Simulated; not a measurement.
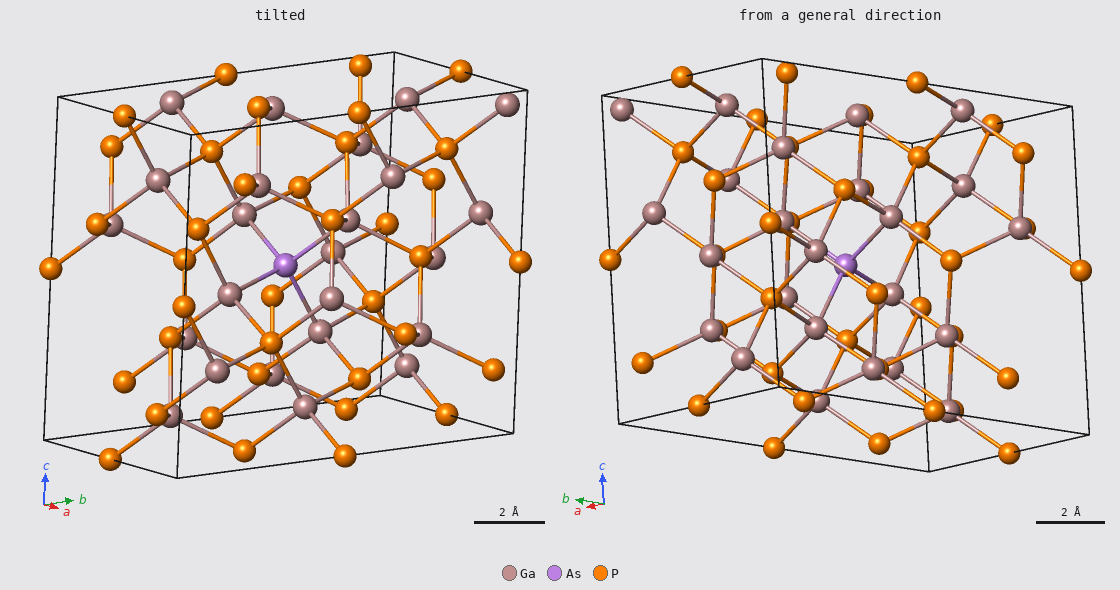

Ball-and-stick representation of a periodic structure, projected slightly off an axis and from a general direction. Lines trace the edges of the supercell. The host is GaP, in a cell of 48 sites, and the cell carries a charge of -1.

**What imperfection does the supercell contain?**

Arsenic on a phosphorus site (a substitutional impurity). It is bonded to four Ga in a tetrahedral arrangement at about 2.5 Å.

Results below were computed with DFT PBE, scalar-relativistic, plane waves, PAW; the settings were plane waves up to 420 eV, k-points on a 2×2×2 grid, Gaussian smearing of 0.01 eV, collinear spins.

**Is a magnetic moment found?**

No net moment in this solution.

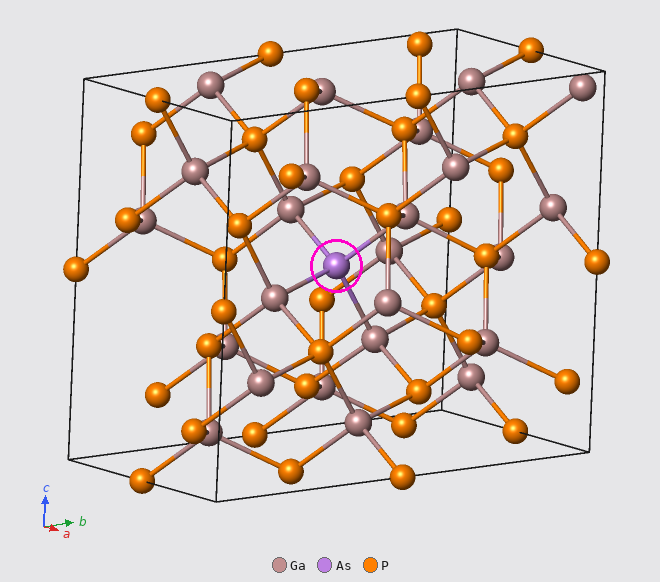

The same cell with a ring at the defect's site.

The atoms were relaxed in the host's cell with DFT PBE, scalar-relativistic, plane waves, PAW.

Run time: a run of the PBE relaxation behind this (48 atoms in its input) took 9.1 min of wall time on 4 threads of Arm Neoverse N1, with a peak memory of 4.6 GiB. The machine was shared, and the program was a development build.
